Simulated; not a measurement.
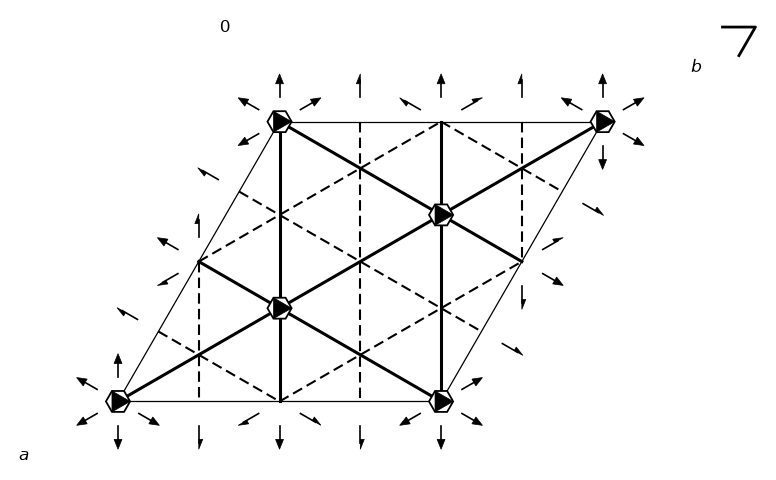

Symmetry elements of a space group, projected down c, computed from the operations of a computed or model structure of composition WN.

Symbols follow the International Tables: origin at the upper left, the third axis towards the viewer; heavy, dashed, dotted, dash-dotted and dash-dot-dot lines are mirror, in-plane glide, out-of-plane glide, diagonal (n; with arrows d) and double (e) glide planes seen edge on; arrows at the rim are 2 (full head) and 2₁ (half head) axes in the plane; the corner sign is a plane parallel to the page; fractions are heights. Handed screw axes carry their printed symbol instead of tails.

> Identify the space group.

No. 187, P-6m2; primitive hexagonal, point group -6m2, 12 general positions a cell.

> List the elements shown.

−6 axes along c at (0, 0), (1/3, 2/3), (2/3, 1/3); mirror planes holding c and [1 2 0] or [2 1 0] or [−1 1 0]; in-plane glide planes holding c and [1 2 0] or [2 1 0] or [−1 1 0]; a mirror plane normal to c at height 0; 2 axes along [1 2 0] at height 0; 2 axes along [2 1 0] at height 0; 2 axes along [−1 1 0] at height 0; 2₁ axes along [1 2 0] at height 0; 2₁ axes along [2 1 0] at height 0; 2₁ axes along [−1 1 0] at height 0. Heights repeat every half period; positions are (a, b) fractions, modulo 1.

Run time: the PBE cell relaxation behind this (2 atoms in its input) took 78 s on one thread of Intel Xeon Platinum 8259CL (Skylake/Cascade Lake). The command was `dft run input.yaml --threads 1 --pin off --max-ram 2560MiB --backend cpu --events-out ev --progress --plain --runs-dir out`. The host was shared with other jobs. The program was a development build.
